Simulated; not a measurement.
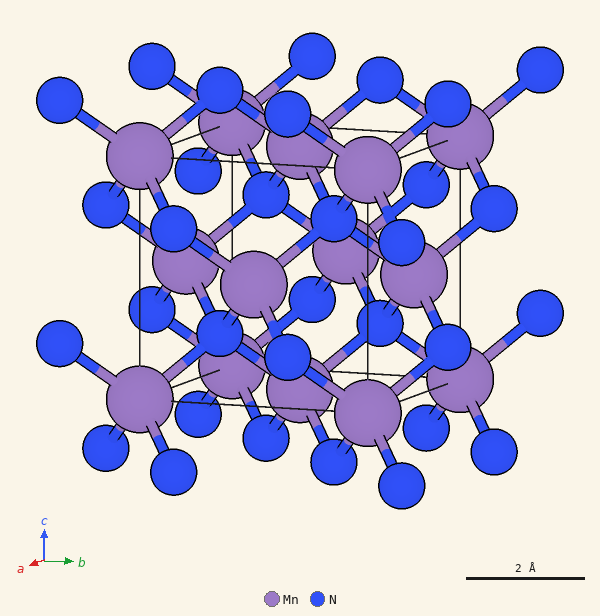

The starting point is a crystal of MnN (set up in F-43m). A ball-and-stick model of the conventional cell (4 times the calculation's cell), seen slightly off an axis. Lengths and directions refer to the drawn axes.

Theory: DFT PBEsol, scalar-relativistic, plane waves, PAW. Settings: plane-wave cutoff 420 eV; k-point mesh 18 × 18 × 18; occupations gaussian; smearing width 0.1 eV; no spin polarisation.

Now this is done to it. The crystal is put under a hydrostatic pressure of 90 GPa. Cell and atoms are relaxed at that pressure.

What is the effect?

The drawn cell changes as follows: a = b = c 4.202 → 3.932 Å (−6.4 %); the volume changes by −18.1 %. The atoms keep their places relative to the cell (all moves are under 0.005 Å). Some distances before and after: Mn–N 1.820 → 1.702 Å. The space group stays F-43m (No. 216). The energy rises by 397 meV per atom. The pressure goes from 0.0 to 90.0 GPa.

The changed structure in the same view:

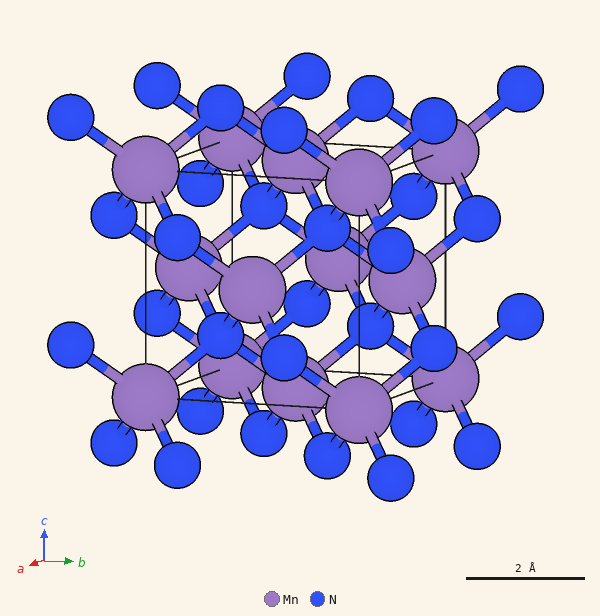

Time and hardware: of two of the runs behind this (inputs of 2 atoms), the shorter needed 13 s of wall time and the longer 34 s, on 1 to 2 threads of AMD EPYC 9R14 (Zen 4), where recorded. Of these: PBEsol cell relaxation, 13 s on 2 threads. Some hosts were shared with other jobs. The program was a development build.
